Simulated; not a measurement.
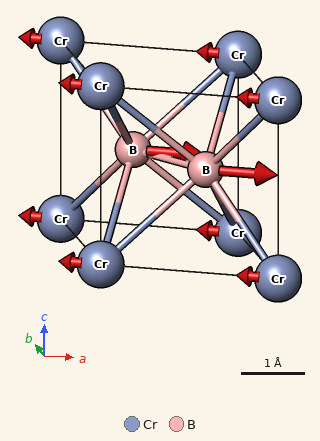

The lowest optical mode of crystalline CrB$_{2}$, space group P6/mmm (No. 191), at the zone centre. Displacements are drawn as red arrows; their common scale and sign are arbitrary. Style: ball-and-stick. Shown: the cell of the calculation, slightly off an axis.

These are results of DFT PBEsol, scalar-relativistic, plane waves, PAW, not measurements. Set-up: plane-wave cutoff 420 eV; k-point mesh 18 × 18 × 14; occupations gaussian; smearing width 0.2 eV; collinear spin.

The frequencies depend somewhat on the k-mesh and the smearing.

### Is the structure stable against all modes at this point?

Yes: this softest mode has a real frequency, and so have all others here. That speaks for this wave vector alone: the rest of the zone isn't judged here. This is the E₁u mode (doubly degenerate; one member of the set is drawn) at 12.8 THz, the lowest optical level, infrared-active by symmetry. The B sublattice moves against the Cr sublattice, along a; the kinetic energy is shared as B 71 %, Cr 29 %. In this calculation the crystal has no gap, so free carriers would screen its infrared response.

Run time: a run of the calculation behind this (3 SCF iterations) took 3.5 min of wall time on one thread of Arm Neoverse V1, with a peak memory of 1.5 GiB. The command was `dft run input.yaml --threads 1 --pin off --max-ram 3072MiB --backend cpu --events-out ev --progress --plain --runs-dir out`. The host was shared, and the program was a development build.
